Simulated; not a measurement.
# Mo₃Si: 5 runs along one coordinate

System: Mo₃Si (R3c, 8 atoms in the cell).
Method: DFT PBEsol, scalar-relativistic, plane waves, PAW, no spin polarisation.

The 5 runs differ only in the geometry, by a shift of atoms along one path in a fixed cell. The shift s is measured from run 3: Si1 moves along the Cartesian direction (0.58, 0.58, 0.58), and Si2 with it in fixed proportion. The structure derives from an entry of the Crystallography Open Database.

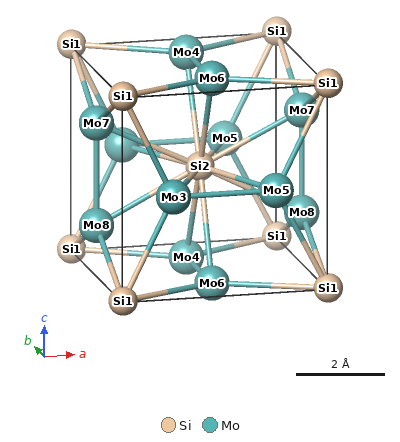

Figure 1. The structure of run 3 (ball-and-stick view of the cell of the calculation, seen slightly off an axis; atoms are numbered from 1 in the order of the input). An atom can appear more than once, as a periodic image.

## Input of run 3
```yaml
crystal:
  lattice:
    - [4.8615851671, 0.0, 0.0]
    - [0.0, 4.8615851671, 0.0]
    - [0.0, 0.0, 4.8615851671]
  atoms:
    - { symbol: Si, position: [0.0059378808, 0.0059378808, 0.0059378808] }
    - { symbol: Si, position: [0.5059378808, 0.5059378808, 0.5059378808] }
    - { symbol: Mo, position: [0.25, 0.0, 0.5] }
    - { symbol: Mo, position: [0.5, 0.75, 0.0] }
    - { symbol: Mo, position: [0.75, 0.0, 0.5] }
    - { symbol: Mo, position: [0.5, 0.25, 0.0] }
    - { symbol: Mo, position: [0.0, 0.5, 0.75] }
    - { symbol: Mo, position: [0.0, 0.5, 0.25] }
basis:
  ecutwfc: 420
kpoints:
  mp_grid: { grid: [8, 8, 8] }
hamiltonian:
  xc: pbesol
scf:
  occupations: { method: gaussian, width: 0.15 }
output:
  forces: true
  stress: true
  eigenvalues: true
```

Command:
```bash
dft run input.yaml --threads 2 --pin off --max-ram 5120MiB --backend cpu --events-out ev --progress --plain --runs-dir out
```

Lattice vectors (Å) and fractional positions of run 3:
```
   4.861585    0.000000    0.000000
   0.000000    4.861585    0.000000
   0.000000    0.000000    4.861585
Si  0.005938  0.005938  0.005938
Si  0.505938  0.505938  0.505938
Mo  0.250000  0.000000  0.500000
Mo  0.500000  0.750000  0.000000
Mo  0.750000  0.000000  0.500000
Mo  0.500000  0.250000  0.000000
Mo  0.000000  0.500000  0.750000
Mo  0.000000  0.500000  0.250000
```

Run 2 differs from it as follows:
```diff
-    - { symbol: Si, position: [0.0059378808, 0.0059378808, 0.0059378808] }
-    - { symbol: Si, position: [0.5059378808, 0.5059378808, 0.5059378808] }
+    - { symbol: Si, position: [0.0029689404, 0.0029689404, 0.0029689404] }
+    - { symbol: Si, position: [0.5029689404, 0.5029689404, 0.5029689404] }
```

## Results, with one run withheld

| run | shift s of Si1 (Å) | free energy per atom, from the lowest run given (meV) | pressure (GPa) | force along the path (eV/Å) |
| --- | --- | --- | --- | --- |
| 1 | −0.2500 | 44.61 | 1.82 | 3.865 |
| 2 | −0.0250 | ? | ? | ? |
| 3 | 0.0000 | 0.00 | 0.14 | −0.937 |
| 4 | 0.1000 | 23.62 | 1.04 | −2.858 |
| 5 | 0.1250 | 33.32 | 1.40 | −3.357 |

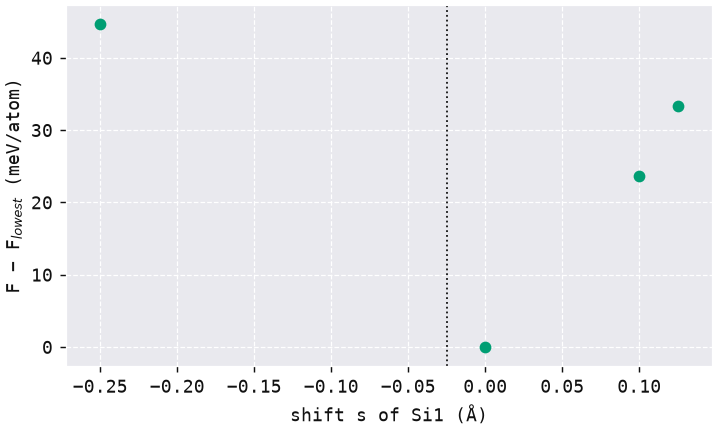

Figure 2. Free energy per atom of the runs given; the dotted line marks run 2.

Estimate the energy of run 2 from the others.

A quadratic polynomial in the coordinate, fitted to the 4 runs given, misses them by at most 0.04 meV per atom. With x = s + 0.0062, it reads F = −0.6985 + 103.39 x + 1186.4 x² (meV per atom). At run 2 it gives −2.22 meV per atom, and the run itself gives −2.19. The slope of the fit gives a force −dF/ds of −0.470 eV/Å along the path (summed over the atoms that move), and the printed forces give −0.468 eV/Å. The fit has its minimum at s = −0.0498 Å.

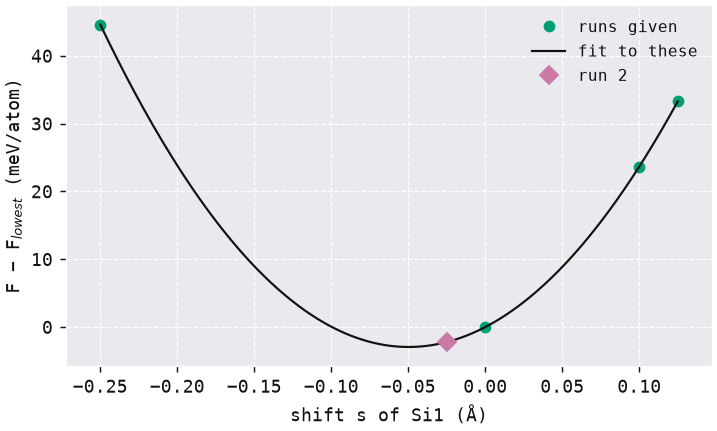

Figure 3. The fit and the withheld run.

## Output, shortened to warnings, some set-up lines, iterations and results (run 2)
```
Basis set: ecut = 420 eV, 2205 PW (Γ), exchange–correlation on 72×72×72 points (8 copies of the dense FFT grid, shifted against one another)
Symmetry: 6 space group operations
k-points: 65 of 512 (time reversal used)
Initial density: superposition of atomic densities (neutral atoms: chi_scale 0, normalization atom), corrected by the library's trained network
[...]
SCF iter   1: F=—  HF=-30630.784078 eV  |F-HF|=—  |Δ(HF+E_count)|=         —  Δρ=5.89e-3  dr2=2.47e-2  ethr=1.77e-3  ⟨swp⟩=5.3  Hψ=12407  notcnv=0
SCF iter   2: F=—  HF=-30630.779058 eV  |F-HF|=—  |Δ(HF+E_count)|=   5.02e-3  Δρ=3.12e-3  dr2=6.70e-3  ethr=2.68e-5  ⟨swp⟩=2.7  Hψ=6844  notcnv=0
SCF iter   3: F=—  HF=-30630.777261 eV  |F-HF|=—  |Δ(HF+E_count)|=   1.80e-3  Δρ=4.09e-4  dr2=1.65e-4  ethr=7.28e-6  ⟨swp⟩=2.3  Hψ=6178  notcnv=0
SCF iter   4: F=—  HF=-30630.777230 eV  |F-HF|=—  |Δ(HF+E_count)|=   3.10e-5  Δρ=5.35e-5  dr2=3.21e-6  ethr=1.80e-7  ⟨swp⟩=2.0  Hψ=4854  notcnv=0
SCF iter   5: F=—  HF=-30630.777181 eV  |F-HF|=—  |Δ(HF+E_count)|=   4.90e-5  Δρ=9.66e-6  dr2=5.96e-8  ethr=3.49e-9  ⟨swp⟩=2.0  Hψ=4969  notcnv=0
SCF iter   6: F=-30630.777181 eV  HF=-30630.777181 eV  |F-HF|=7.35e-10  |Δ(HF+E_count)|=   7.37e-9  Δρ=1.48e-6  dr2=1.84e-9  ethr=6.48e-11  ⟨swp⟩=6.2  Hψ=13564  notcnv=0
SCF 1 converged in 6 iterations: F = -30630.777181 eV  dr2 = 1.84e-9
SCF converged after 6 iterations
Free energy (F): -30630.777181 eV
Harris-Foulkes:  -30630.777181 eV  (|F-HF|=7.35e-10)
Internal energy: -30630.730509 eV  (E = F + TS)
E sigma→0 (E₀):  -30630.753845 eV
Entropy (-TS):   -0.046672 eV (-5.834 meV/atom)
Fermi energy:    20.009910 eV
--- Per-component energies (eV) ---
  E_band       = -319.000579
  E_kinetic    = 2749.812821
  E_local      = -5455.045617  (includes V_loc(G=0)·N_el)
  E_nonlocal   = 920.580988
  E_hartree    = 1910.305491
  E_xc         = -1212.378346
  E_vxc        = -1476.005064  (∫ρ·V_xc dr)
  E_paw        = -19863.109424  (= ΣΔE_a)
  E_vpaw       = -878.953789  (= ΣTr[D̂ρ^β])
  E_aug_tail   = 0.000249  (compensation charges beyond the density's cutoff)
  E_ewald      = -9682.215589
  E_core_change = 1.318917  (= ΣΔE_core)
  E_smearing   = -0.046672  (= −TS)
  E_closure    = 0.000000  (closes the sum)
  Σ components = -30630.777181   (vs F -30630.777181, Δ=0.00e0)
--- Forces (eV/Å), atoms counted from 1 ---
  atom   1  Si    -0.13497231    -0.13497231    -0.13497231
  atom   2  Si    -0.13497231    -0.13497231    -0.13497231
  atom   3  Mo     0.02071301     0.05499970     0.05926089
  atom   4  Mo     0.05499970     0.02071301     0.05926089
  atom   5  Mo     0.02071301     0.05926089     0.05499970
  atom   6  Mo     0.05926089     0.02071301     0.05499970
  atom   7  Mo     0.05926089     0.05499970     0.02071301
  atom   8  Mo     0.05499970     0.05926089     0.02071301
  max |Σ_I F_I| component: 2.57e-6 eV/Å
--- Stress (GPa, compression-positive) ---
        0.055247       0.007293       0.007293
        0.007293       0.055247       0.007293
        0.007293       0.007293       0.055247
  P = ⅓ Tr σ = 0.0552 GPa (0.552 kbar)
```

Run times: 5 timed runs behind this (PBEsol single point; inputs of 8 atoms) needed 15 to 19 s of wall time each (median 17 s), on 2 threads of Intel Xeon Platinum 8488C (Sapphire Rapids). The hosts were shared, and the program was a development build.
